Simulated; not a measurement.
Consider Si31Sb (cell with a defect).

```
Sb Si
1.0
     5.43383   -5.43383    5.43383
    -5.43383    5.43383    5.43383
    -5.43383   -5.43383   -5.43383
Sb Si
1 31
Direct
  0.25000 0.00000 0.50000
  0.50130 0.00000 0.24576
  0.75000 0.00000 0.00000
  0.99576 0.25130 0.50000
  0.25000 0.25130 0.24576
  0.99576 0.00000 0.75130
  0.75000 0.50000 0.50000
  0.50424 0.25424 0.00554
  0.75554 0.25424 0.75424
  0.99870 0.49446 0.24870
  0.50130 0.74576 0.50000
  0.25000 0.50000 0.00000
  0.74446 0.74870 0.24870
  0.50424 0.50554 0.75424
  0.99870 0.74870 0.99446
  0.25000 0.74576 0.75130
  0.25000 0.00000 0.77132
  0.52132 0.00000 0.50000
  0.75086 0.00000 0.24867
  0.00220 0.25133 0.75133
  0.25000 0.27132 0.50000
  0.99867 0.00000 0.00086
  0.74914 0.49914 0.74780
  0.50133 0.25133 0.25220
  0.74914 0.24780 0.99914
  0.99867 0.50086 0.50000
  0.50133 0.75220 0.75133
  0.25000 0.50086 0.24867
  0.75086 0.74867 0.50000
  0.49780 0.49914 0.99914
  0.97868 0.72868 0.22868
  0.25000 0.74867 0.00086
```

Spin-polarised.

Level of theory: DFT PBEsol, scalar-relativistic, plane waves, PAW.

Q: What will maps of the valence pseudo-density and electron localisation function show?

A: Si–Si (2.34 Å): the density is about 0.57 e/Å³ at the midpoint; the ELF peaks at about 0.95 between the atoms.
Si–Sb (2.55 Å): ρ at the midpoint is about 0.51 e/Å³; the ELF peaks at about 0.90 between the atoms.

Q: Does the calculation make it a metal, or give it a gap?

A: It has no gap at the Fermi level at this level of theory.

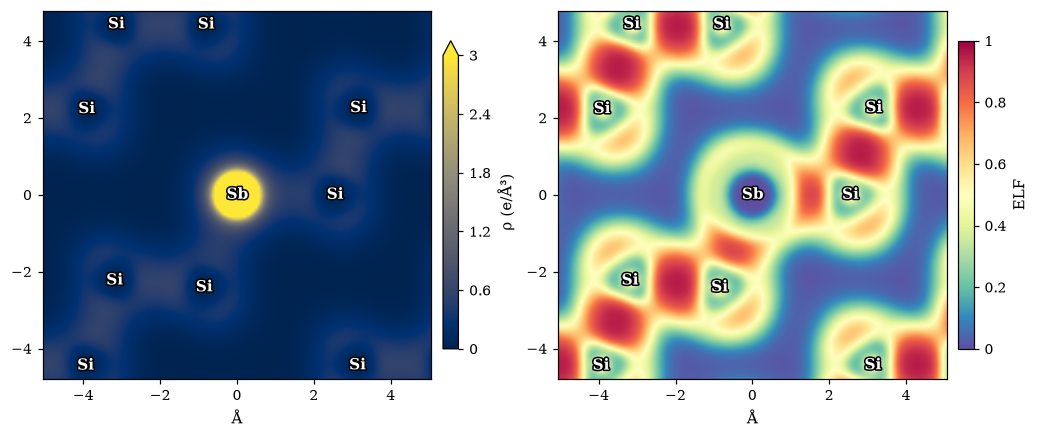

Computed valence pseudo-density and electron localisation function on the (101̄) plane of the calculation cell, in this order. 

The PBEsol relaxation behind this (32 atoms in its input) took 48 s of wall time on 8 threads of Intel Xeon at 2.5 GHz (Skylake/Cascade Lake), with a peak memory of 1.6 GiB. Launch command: `dft run input.yaml --threads 8 --pin off --max-ram 16384MiB --backend cpu --events-out ev --progress --plain --runs-dir out`. The host was shared with other jobs. The program was a development build.
